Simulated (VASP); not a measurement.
# A series of single points on BN

System: BN (P6₃mc, 4 atoms in the cell).
Method: Kohn-Sham DFT of a periodic cell, PBEsol, VASP PAW PBE potentials, recommended, no spin polarisation (VASP 6.6.1).

The 7 runs differ only in the geometry, by an even scaling of the cell at fixed fractional positions. The structure derives from a Materials Project entry.

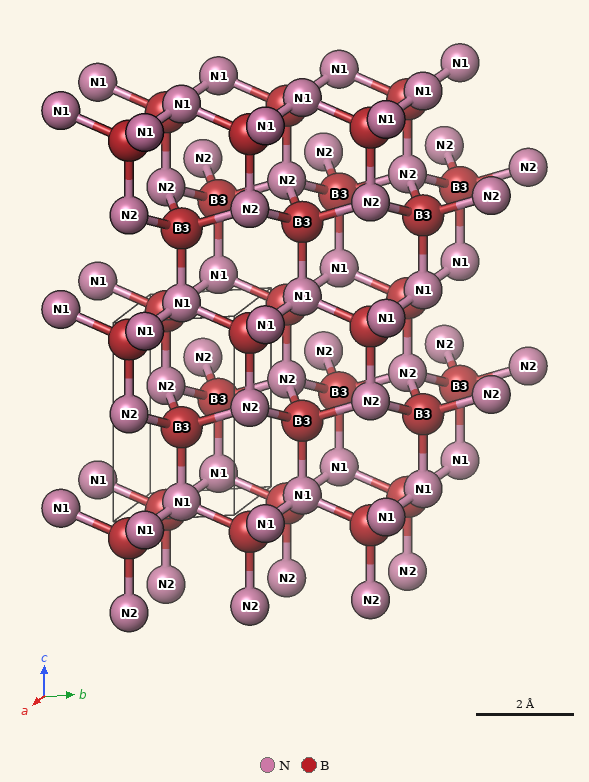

Figure 1. The structure of run 4 (ball-and-stick view of the cell of the calculation, repeated 2 × 3 × 2, seen slightly off an axis; bonded neighbours outside the cell are drawn too; atoms are numbered from 1 in the order of the input).

## INCAR of run 4
```
ALGO = Normal ; EDIFF = 1E-7
ENCUT = 520 ; GGA = PS
ISIF = 2 ; ISMEAR = -1
LASPH = True ; LCHARG = False
LREAL = False ; LWAVE = False
NBANDS = 16 ; NELM = 60
PREC = Accurate ; SIGMA = 0.05
```

## KPOINTS of run 4
```
k-points
0
Gamma
  12 12 6
```

## POSCAR of run 4
```
BN
1.0
    2.5539396017      0.0000000000      0.0000000000
   -1.2769698009      2.2117765748      0.0000000000
    0.0000000000      0.0000000000      4.2268550000
N B
2 2
Direct
    0.3333333333      0.6666666667      0.1252760000
    0.6666666667      0.3333333333      0.6252760000
    0.3333333333      0.6666666667      0.4997240000
    0.6666666667      0.3333333333      0.9997240000
```

Command:
```bash
cat potpaw_PBE.64/N/POTCAR potpaw_PBE.64/B/POTCAR > POTCAR
mpirun -np 1 vasp_std > vasp.out
```

Lattice vectors (Å) and fractional positions of run 4:
```
   2.553940    0.000000    0.000000
  -1.276970    2.211777    0.000000
   0.000000    0.000000    4.226855
N   0.333333  0.666667  0.125276
N   0.666667  0.333333  0.625276
B   0.333333  0.666667  0.499724
B   0.666667  0.333333  0.999724
```

Run 5 differs from it as follows:
```diff
-    2.5539396017      0.0000000000      0.0000000000
-   -1.2769698009      2.2117765748      0.0000000000
-    0.0000000000      0.0000000000      4.2268550000
+    2.5708536019      0.0000000000      0.0000000000
+   -1.2854268010      2.2264245287      0.0000000000
+    0.0000000000      0.0000000000      4.2548482330
```

## Results, with one run withheld

| run | volume per atom (Å³) | free energy per atom, from the lowest run given (meV) | pressure (GPa) | gap on the mesh (eV) |
| --- | --- | --- | --- | --- |
| 1 | 5.611 | 16.78 | 20.16 | 4.86 |
| 2 | 5.730 | 5.08 | 10.84 | 4.90 |
| 3 | 5.850 | 0.00 | 2.36 | 4.94 |
| 4 | 5.969 | 0.96 | −5.35 | 4.97 |
| 5 | 6.088 | ? | ? | ? |
| 6 | 6.208 | 18.83 | −18.76 | 5.03 |
| 7 | 6.327 | 34.80 | −24.57 | 5.05 |

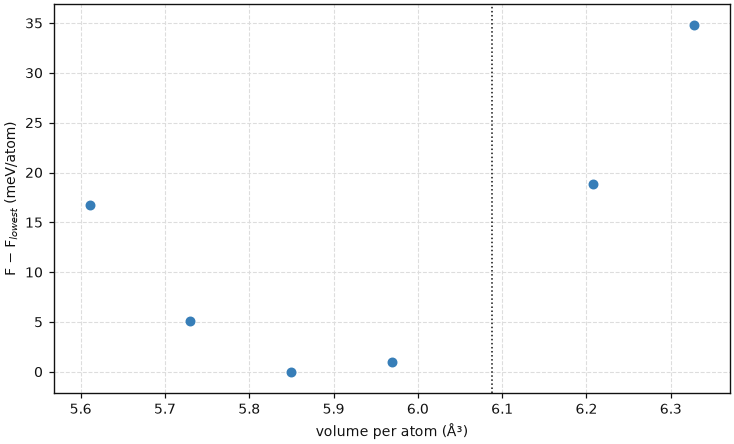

Figure 2. Free energy per atom of the runs given; the dotted line marks run 5.

Estimate the energy of run 5 from the others.

A cubic polynomial in V^(−2/3) (the Birch–Murnaghan form), fitted to the 6 runs given, misses them by at most 0.02 meV per atom. With x = V^(−2/3) − 0.30488 Å⁻², it reads F = 0.19701 − 597.84 x + 1.7059e+05 x² − 1.0393e+05 x³ (meV per atom). At run 5 it gives 7.35 meV per atom, and the run itself gives 7.40. The slope of the fit gives a pressure −dF/dV of −12.08 GPa there, and the run prints −12.37 GPa. The two needn't agree exactly: the fit is approximate, and the printed stress carries an error of its own. The fit has its minimum at 5.889 Å³ per atom, where V d²F/dV² gives 387 GPa. Cell shape and fractional positions are held, so this is the stiffness under even scaling; the relaxed bulk modulus wasn't computed. The gap on the mesh goes, without turning, from 4.86 eV in run 1 to 5.05 eV in run 7; run 5 has 5.00 eV. These are gaps of this functional on this mesh, which can miss the band edges; they aren't the measured gap.

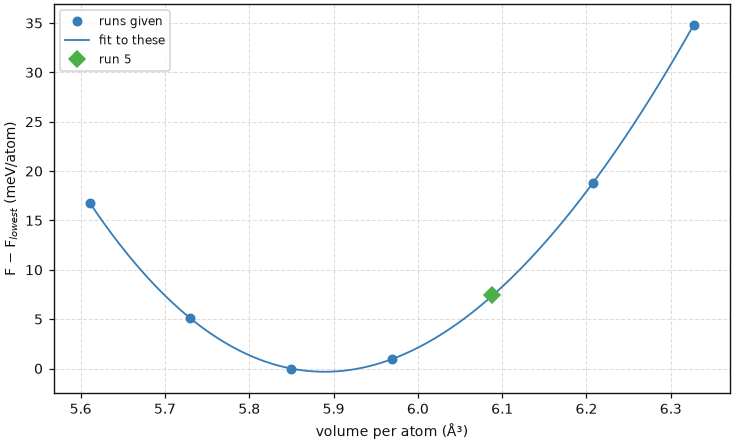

Figure 3. The fit and the withheld run.

## OSZICAR and lines of OUTCAR (run 5)
```
N       E                     dE             d eps       ncg     rms          rms(c)
DAV:   1     0.360433515611E+02    0.36043E+02   -0.82621E+03  2432   0.968E+02
DAV:   2    -0.360989973807E+02   -0.72142E+02   -0.67488E+02  3496   0.226E+02
DAV:   3    -0.383981719822E+02   -0.22992E+01   -0.22939E+01  2872   0.368E+01
DAV:   4    -0.384037770649E+02   -0.56051E-02   -0.56048E-02  2872   0.209E+00
DAV:   5    -0.384037920718E+02   -0.15007E-04   -0.15007E-04  2792   0.100E-01    0.903E+00
DAV:   6    -0.367757180998E+02    0.16281E+01   -0.19943E+00  3072   0.127E+01    0.434E+00
DAV:   7    -0.366344246110E+02    0.14129E+00   -0.27061E-01  3032   0.413E+00    0.262E+00
DAV:   8    -0.365961874193E+02    0.38237E-01   -0.48952E-02  3008   0.168E+00    0.242E-01
DAV:   9    -0.365949528131E+02    0.12346E-02   -0.19346E-03  2832   0.492E-01    0.118E-01
DAV:  10    -0.365950401823E+02   -0.87369E-04   -0.27046E-04  2952   0.131E-01    0.197E-02
DAV:  11    -0.365950414299E+02   -0.12476E-05   -0.17780E-05  3080   0.392E-02    0.109E-02
DAV:  12    -0.365950418975E+02   -0.46753E-06   -0.25757E-06  2920   0.158E-02    0.122E-03
DAV:  13    -0.365950419272E+02   -0.29733E-07   -0.74901E-08  1448   0.284E-03
   1 F= -.36595042E+02 E0= -.36595042E+02  d E =-.336669E-10
[... from OUTCAR:]
  free energy    TOTEN  =       -36.59504193 eV
  energy without entropy =      -36.59504193  energy(sigma->0) =      -36.59504193
 E-fermi :   8.0966     XC(G=0): -12.8596     alpha+bet :-16.2499
  free  energy   TOTEN  =       -36.5950419272 eV
  energy  without entropy=      -36.5950419272  energy(sigma->0) =      -36.59504193
```

Wall time of the runs with 4 atoms in the input: PBEsol single point, 9.9 s; PBEsol equation of state (5 runs), 9.8 to 11 s each. They ran on one MPI rank of Intel Xeon 6975P-C (Granite Rapids). This isn't a like-for-like benchmark. The hosts were shared with other jobs.
